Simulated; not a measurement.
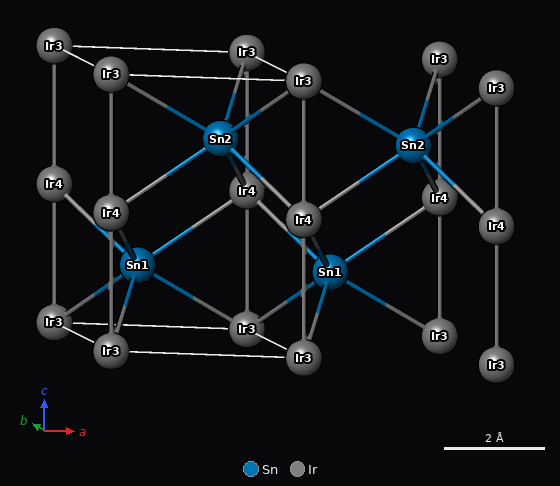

This is a symmetric starting cell of SnIr. A ball-and-stick model of the cell of the calculation, repeated 2 × 1 × 1 with one cell outlined, seen slightly off an axis.

Theory: DFT PBE, scalar-relativistic, plane waves, PAW. (plane-wave cutoff 420 eV; k-point mesh 12 × 12 × 8; occupations gaussian; smearing width 0.1 eV; no spin polarisation)

The variant: The cell is strained by −6.2 % along c and +2.8 % across it (volume −1.0 %), the atoms keeping their fractional coordinates. No relaxation follows. The starting cell wasn't computed here and needn't be at equilibrium, so pressure and forces aren't due to the change alone.

What does the calculation give for the changed structure?

The pressure is 9.7 GPa (not all of it need come from the change, since the unchanged cell can be under pressure at this level too). The principal stresses (compression positive) are 18.0 GPa along c and 5.5 GPa across it. All forces vanish by symmetry. Some distances before and after: Ir–Ir 2.815 → 2.640 Å, Ir–Sn 2.695 → 2.705 Å. The space group stays P6_3/mmc (No. 194).

Drawn alike, the variant:

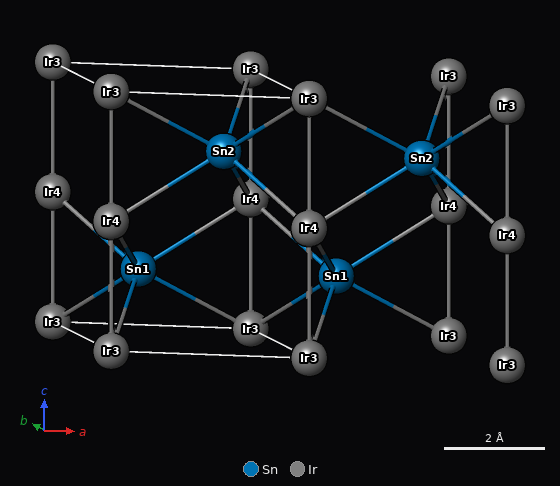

Run time: the PBE single point behind this (4 atoms in its input) took 25 s on one thread (processor not recorded). The command was `dft run input.yaml --threads 1 --pin off --max-ram 1331MiB --backend cpu --events-out ev --progress --plain --runs-dir out`. The program was a development build.
